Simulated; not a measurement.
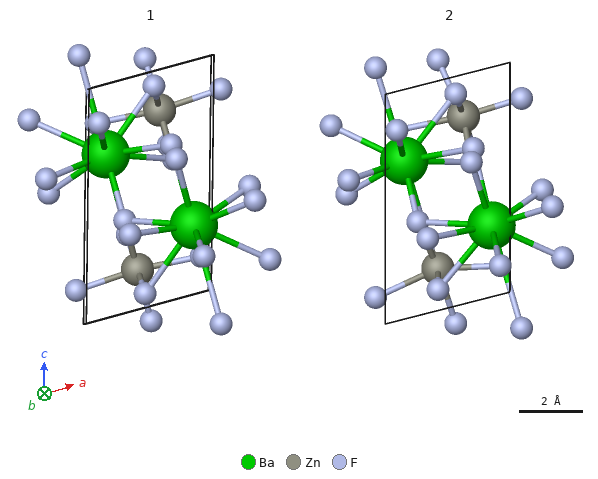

Two geometries of a crystal of BaZnF₄ (built on the database structure type), drawn at one scale. One is the start of a relaxation, the other its converged end. A ball-and-stick model of the cell of the calculation, reduced to other axes, seen along the b axis. Lengths and directions refer to the drawn axes.

The calculation used an electronic-structure code, DFT, PBEsol, plane waves, PAW. (plane-wave cutoff 420 eV; k-point mesh 4 × 4 × 4; occupations fermi dirac; smearing width 0.05 eV; no spin polarisation; cell and atoms relaxed; force threshold 0.01 eV/Å; at most 120 steps)

Q: Which geometry has the lower energy?

A: Structure 1 is the relaxed one. Case: shaken. After 7 accepted moves (9 points after the start) the energy has fallen by 1.166 eV per cell of the calculation. The largest force component goes from 2.4 to 0.0005 eV/Å. Pressure: 4.85 GPa at the start and 0.00 GPa at the end. The SCF was repeated twice at an unchanged geometry on a basis and grid sized afresh for the cell, which shifted the energy by 15.0 meV per cell of the calculation at most. The largest move relative to the cell is that of an F atom, 0.26 Å along [3 0 −2]. By element the largest moves are F 0.26 Å, Zn 0.17 Å, Ba 0.15 Å. Cell: a 4.146 → 4.172 Å (+0.6 %), b 5.864 → 5.828 Å (−0.6 %), c 7.398 → 7.570 Å (+2.3 %), β 75.7° → 74.0°, γ 88.2° → 90.0°. Volume +1.6 %. Among the contacts that change: F–Zn 2.255 → 1.972 Å, Ba–F 3.706 → 3.429 Å, F–Zn 1.849 → 2.099 Å, Ba–F 2.460 → 2.677 Å. Bond angles that change, for instance: F–Zn–F 153.4° → 171.0°, Zn–F–Zn 153.4° → 171.0°, F–Zn–F 74.1° → 86.0°. The space group (tolerance 0.01 Å) goes from P1 (No. 1) to Cmc2_1 (No. 36).

The PBEsol relaxation behind this (12 atoms in its input) needed 67 s of wall time on one NVIDIA H100 GPU, with 2 threads of AMD EPYC 7R13 (Zen 3). The host was shared with other jobs. The program was a development build.
